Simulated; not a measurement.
## Electronic structure of SbO2 in real space

The calculation's input:

```
crystal:
  lattice:
    - [5.9387755845, -2.4139249724, -0.071985386]
    - [5.9387755845, 2.4139249724, -0.071985386]
    - [-1.3940476645, 0.0, 5.7593524212]
  atoms:
    - { symbol: Sb, position: [0.0, 0.5, 0.5] }
    - { symbol: Sb, position: [0.5, 0.0, 0.0] }
    - { symbol: Sb, position: [0.7230605762, 0.2769394238, 0.75] }
    - { symbol: Sb, position: [0.2769394238, 0.7230605762, 0.25] }
    - { symbol: O, position: [0.1296698832, 0.2464925075, 0.1657783029] }
    - { symbol: O, position: [0.7535074925, 0.8703301168, 0.3342216971] }
    - { symbol: O, position: [0.8703301168, 0.7535074925, 0.8342216971] }
    - { symbol: O, position: [0.2464925075, 0.1296698832, 0.6657783029] }
    - { symbol: O, position: [0.6809516018, 0.5060604272, 0.4682999042] }
    - { symbol: O, position: [0.4939395728, 0.3190483982, 0.0317000958] }
    - { symbol: O, position: [0.3190483982, 0.4939395728, 0.5317000958] }
    - { symbol: O, position: [0.5060604272, 0.6809516018, 0.9682999042] }
basis:
  ecutwfc: 520.0
kpoints:
  mp_grid: { grid: [6, 6, 6] }
hamiltonian:
  xc: lda
scf:
  occupations: { method: gaussian, width: 0.05 }
output:
  forces: true
  stress: true
  eigenvalues: true
  write_density: true
  write_potential: true
  elf: true
  volumetric_format: npy
```

Command:

```sh
dft run input.yaml --threads 4 --pin off --max-ram 8192MiB --backend cpu --events-out ev --progress --plain --runs-dir out
```

Below, planes, directions and counts refer to the conventional cell (a = 11.88 Å, b = 4.83 Å, c = 5.93 Å, α = 90.00°, β = 104.30°, γ = 90.00°).

Space group C2/c; changed on purpose from its base cell (engineering shear strain xz +0.0533, normal strain along z +0.1100); not relaxed (largest force 1.2 eV/Å); computed pressure about −14 GPa in this cell.

Level of theory: DFT LDA, scalar-relativistic, plane waves, PAW.

The density is the valence pseudo-density of a PAW calculation; it isn't the true density close to the nuclei.

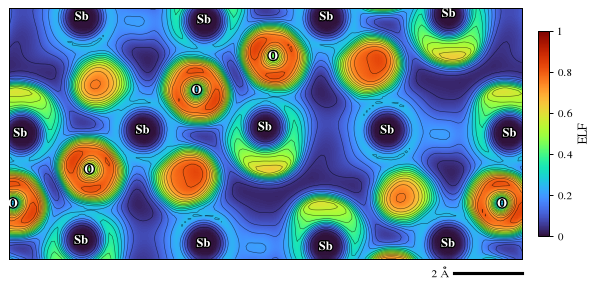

Figure 1. ELF on the (111) plane of the conventional cell.

Q: What do the fields say about this system?

A: The section cuts through Sb and O sites. Atoms just off the plane (O, 0.6 Å away) can leave unmarked features too. Sb–O (1.98 Å): the ELF peaks at about 0.80 in the valence shell of O, 0.6 Å from its nucleus, and is about 0.30 at the midpoint. Sb–O (2.11 Å): the ELF peaks at about 0.80 in the valence shell of O, 0.6 Å from its nucleus, and is about 0.30 at the midpoint: no shared electron pair shows on this line. The ELF also peaks beside O, away from the bonds: lone-pair regions.

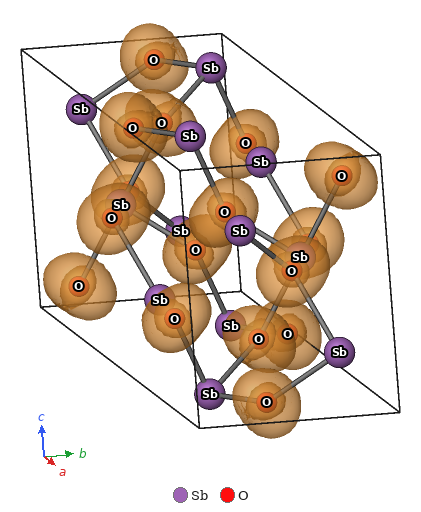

Figure 2. Isosurface of the electron localisation function at 0.75 (orange), seen slightly off an axis. Core shells and regions of very low density are left out. Sticks mark near contacts.

Q: Describe the localisation domains.

A: At this value the surface marks out 16 regions wrapped around O (the valence shell of each), counted in one cell of 24 atoms. Any copies at cell faces, edges or corners count once.

Q: Does the calculation make it a metal, or give it a gap?

A: It is gapped, with a Kohn–Sham gap of 2.0 eV on the k-point mesh, an upper bound to the gap of this method.

The LDA single point behind this (12 atoms in its input) took 16 s of wall time on 4 threads of Intel Xeon Platinum 8259CL (Skylake/Cascade Lake), with a peak memory of 1.1 GiB. The host was shared, so the time is rough. The program was a development build.
